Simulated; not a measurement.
**Single-point calculation, with input and output: ZrO₂**

The run: single-point calculation of ZrO₂ (Fm-3m, 3 atoms in the cell). Method and program: DFT r2SCAN, scalar-relativistic, plane waves, PAW, no spin polarisation.

The structure derives from an entry of the Crystallography Open Database.

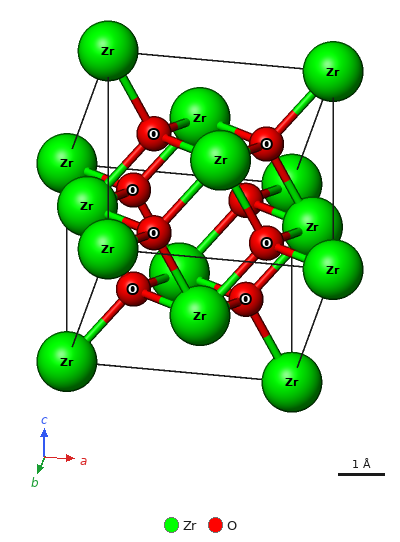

*The input geometry (ball-and-stick view of the cell 4 times as large as that of the calculation, set on its symmetry axes, seen at an oblique angle).*

Near neighbours in the crystal (not all of them lie inside the picture): Zr has 8 O at 2.20 Å; O has 4 Zr at 2.20 Å.

## The input
```yaml
crystal:
  lattice:
    - [0.0, 2.535, 2.535]
    - [2.535, 0.0, 2.535]
    - [2.535, 2.535, 0.0]
  atoms:
    - { symbol: Zr, position: [0.0, 0.0, 0.0] }
    - { symbol: O, position: [0.25, 0.25, 0.25] }
    - { symbol: O, position: [0.75, 0.75, 0.75] }
basis:
  ecutwfc: 500
kpoints:
  mp_grid: { grid: [6, 6, 6] }
hamiltonian:
  xc: r2scan
scf:
  occupations: { method: gaussian, width: 0.1 }
output:
  forces: true
  stress: true
  eigenvalues: true
```

Hardware: 2 threads of AMD EPYC (Zen 3), 189 GiB of memory available, shared host.

Run as:
```bash
dft run input.yaml --threads 2 --pin off --max-ram 5120MiB --backend cpu --events-out ev --progress --plain --runs-dir out
```

## Output
```
Engine: dft, x86_64-unknown-linux-gnu
Pseudopotentials: kind: paw
Pseudopotential: Zr, paw, valence charge 12, recommended cutoff 500 eV (meta_gga), Zr.paw
Pseudopotential: O, paw, valence charge 6, recommended cutoff 500 eV (meta_gga), O.paw
Functional definition: r2SCAN
  parameter k0 = 0.174
  parameter k1 = 0.065
  parameter a1 = 4.9479
  exchange = r2scan_x(k0 = k0, k1 = k1, a1 = a1)
  correlation = r2scan_c
Crystal: 3 atoms, lattice volume = 32.581 Å³
Basis set: ecut = 500 eV, 869 PW (Γ), exchange–correlation on 108×108×108 points (64 copies of the dense FFT grid, shifted against one another)
Bands: 16, of which v1, the nominal top of the filled ones, is band 12 counted from 1 (11 counted from 0)
Symmetry: 48 space group operations
Space group: Fm-3m (ITA 225), of the structure as read, at distance tolerance 3.2e-5 Å
k-points: 16 of 216
Non-local potential: Zr, projectors of the file, l = 0: 3, l = 1: 2, l = 2: 2, l = 3: 2
Non-local potential: O, projectors of the file, l = 0: 2, l = 1: 2, l = 2: 1
PAW form: soft (Blöchl's): semilocal exchange-correlation on the pseudo side does not see the compensation charge
PAW frozen core: Zr, regenerated for the run's functional (the file was generated under x = pbe(κ = 0.804, μ = 0.2195149727645171), c = pbe(β = 0.06672455060314922))
PAW frozen core: O, regenerated for the run's functional (the file was generated under x = pbe(κ = 0.804, μ = 0.2195149727645171), c = pbe(β = 0.06672455060314922))
PAW one-centre angular grid: Zr, 590 points (default); XC on 160 Gauss nodes
PAW one-centre angular grid: O, 302 points (default); XC on 160 Gauss nodes
Initial density: superposition of atomic densities (neutral atoms: chi_scale 0, normalization atom), corrected by the library's trained network
Initial wavefunctions: pseudopotential atomic-orbital guess
Functional: x = r2scan, c = r2scan; τ floored in thin density (d = 2e-4 eV/Å³)
SCF iter   1: F=—  HF=-5337.987457 eV  |F-HF|=—  |Δ(HF+E_count)|=         —  Δρ=1.63e-2  dr2=1.05e-1  dr2_τ=1.99e-1  ethr=1.77e-3  ⟨swp⟩=5.4  Hψ=1263  notcnv=0
preconditioner: auto → none  [insulator: Δε(μ)=4.266 eV  Ē_g=18.474 eV  σ=0.100 eV  W_gap=1.00  n_scr=14 (ndim 8)  ℏωp=30.5 eV  f_vac=0.025  D(μ)=0.00/eV (n_scr^D=0)  ε∞_Penn≈3.7]
SCF iter   2: F=—  HF=-5338.061449 eV  |F-HF|=—  |Δ(HF+E_count)|=   7.40e-2  Δρ=1.19e-2  dr2=2.53e-2  dr2_τ=9.75e-3  ethr=4.38e-4  ⟨swp⟩=2.1  Hψ=574  notcnv=0
SCF iter   3: F=—  HF=-5338.055578 eV  |F-HF|=—  |Δ(HF+E_count)|=   5.87e-3  Δρ=3.32e-3  dr2=1.57e-3  dr2_τ=2.22e-4  ethr=1.06e-4  ⟨swp⟩=2.0  Hψ=429  notcnv=0
SCF iter   4: F=—  HF=-5338.055888 eV  |F-HF|=—  |Δ(HF+E_count)|=   3.11e-4  Δρ=7.93e-4  dr2=7.93e-5  dr2_τ=1.99e-5  ethr=6.54e-6  ⟨swp⟩=3.0  Hψ=459  notcnv=0
SCF iter   5: F=—  HF=-5338.055892 eV  |F-HF|=—  |Δ(HF+E_count)|=   3.80e-6  Δρ=8.86e-5  dr2=6.31e-7  dr2_τ=2.04e-7  ethr=3.30e-7  ⟨swp⟩=2.0  Hψ=350  notcnv=0
SCF iter   6: F=-5338.055893 eV  HF=-5338.055893 eV  |F-HF|=6.69e-9  |Δ(HF+E_count)|=   1.10e-6  Δρ=1.31e-5  dr2=1.81e-8  dr2_τ=7.12e-9  ethr=4.17e-10  ⟨swp⟩=6.6  Hψ=1281  notcnv=0
SCF 1 converged in 6 iterations: F = -5338.055893 eV  dr2 = 1.81e-8
  greatest PAW one-centre occupation: 0.990 electrons in one spin orbital (limit 2), on the Zr atom at site 0 (counted from 0), in its partial waves of l = 1
```

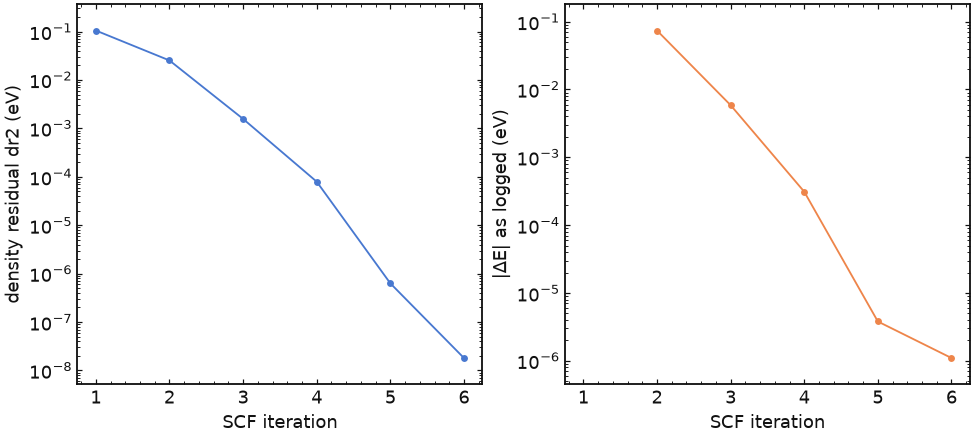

*Convergence of the self-consistent field: density residual dr2 and size of the energy change against the SCF iteration.*

The residual falls at every step.

```
SCF converged after 6 iterations
Free energy (F): -5338.055893 eV
Harris-Foulkes:  -5338.055893 eV  (|F-HF|=6.69e-9)
Internal energy: -5338.055893 eV  (E = F + TS)
E sigma→0 (E₀):  -5338.055893 eV
Fermi energy:    13.991991 eV
--- Per-component energies (eV) ---
  E_band       = -75.934276
  E_kinetic    = 690.523996
  E_local      = -1130.695212  (includes V_loc(G=0)·N_el)
  E_nonlocal   = 169.326858
  E_hartree    = 374.396536
  E_xc         = -306.021437
  E_vxc        = -426.837821  (∫ρ·V_xc dr)
  E_paw        = -3289.608863  (= ΣΔE_a)
  E_vpaw       = -152.843752  (= ΣTr[D̂ρ^β])
  E_aug_tail   = 0.002146  (compensation charges beyond the density's cutoff)
  E_vtau       = 25.795411  (kinetic-family band-sum trace: ∫τ·v_τ [+ j·A + Jᵃ·Aᵃ] dr)
  E_ewald      = -1845.751294
  E_core_change = -0.228623  (= ΣΔE_core)
  E_smearing   = -0.000000  (= −TS)
  E_closure    = -0.000000  (closes the sum)
  Σ components = -5338.055893   (vs F -5338.055893, Δ=0.00e0)
--- Forces (eV/Å), atoms counted from 1 ---
  atom   1  Zr    -0.00000000     0.00000000     0.00000000
  atom   2  O     -0.00000000    -0.00000000     0.00000000
  atom   3  O     -0.00000000    -0.00000000     0.00000000
  max |Σ_I F_I| component: 6.36e-18 eV/Å
--- Stress (GPa, compression-positive) ---
        3.004203      -0.000000       0.000000
       -0.000000       3.004203      -0.000000
       -0.000000      -0.000000       3.004203
  P = ⅓ Tr σ = 3.0042 GPa (30.042 kbar)
--- Band table (eV; the first three rows and the last of 16) ---
  k-point 0: bands = ["-37.4926", "-14.5833", "-14.5833", "-14.5833", "-7.2218", "-4.6511", "6.6451", "6.6451", "6.6451", "11.4774", "11.4774", "11.4774", "15.9524", "15.9524", "19.3075", "22.1450"]
  k-point 1: bands = ["-37.4796", "-14.7963", "-14.6021", "-14.6021", "-6.8342", "-4.9048", "6.9125", "6.9125", "7.3766", "10.8802", "11.0440", "11.0440", "16.3845", "16.3845", "19.8697", "21.4798"]
  k-point 2: bands = ["-37.4534", "-15.1768", "-14.6395", "-14.6395", "-6.2945", "-5.1070", "7.4553", "7.4553", "8.7794", "9.9360", "10.4838", "10.4838", "16.7002", "16.7002", "18.9419", "21.2713"]
  k-point 15: bands = ["-37.4231", "-15.2695", "-14.9442", "-14.7715", "-5.6469", "-5.2048", "6.5832", "7.9578", "9.1787", "10.0272", "10.5974", "11.8725", "16.7837", "17.2961", "18.7048", "19.3556"]
```

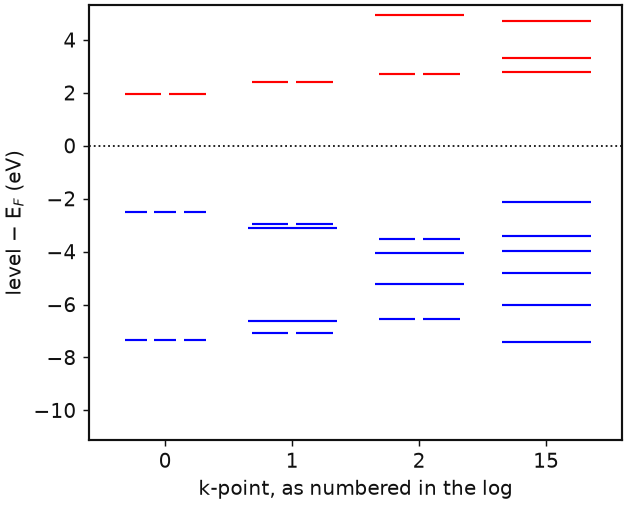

*Kohn–Sham levels near the Fermi level (dotted) at the few k-points that the log prints; levels within 0.02 eV of each other stand side by side.*

Among these points the highest filled and lowest empty levels are 4.08 eV apart; the gap on the full mesh, 3.92 eV, has an edge at a point that isn't printed.

## Results in brief

| quantity | value |
| --- | --- |
| outcome | converged |
| space group (tolerance 0.01 Å) | Fm-3m (225) |
| electrons treated | 24 |
| free energy | −5338.0559 eV |
| Fermi energy | 13.992 eV |
| gap on the k-point mesh | 3.92 eV |
| pressure | 3.00 GPa |
| largest force (length of the vector) | under 0.001 eV/Å |
| wall time | 5.4 s (CPU time 5.1 s) |
| peak memory | 0.39 GiB |
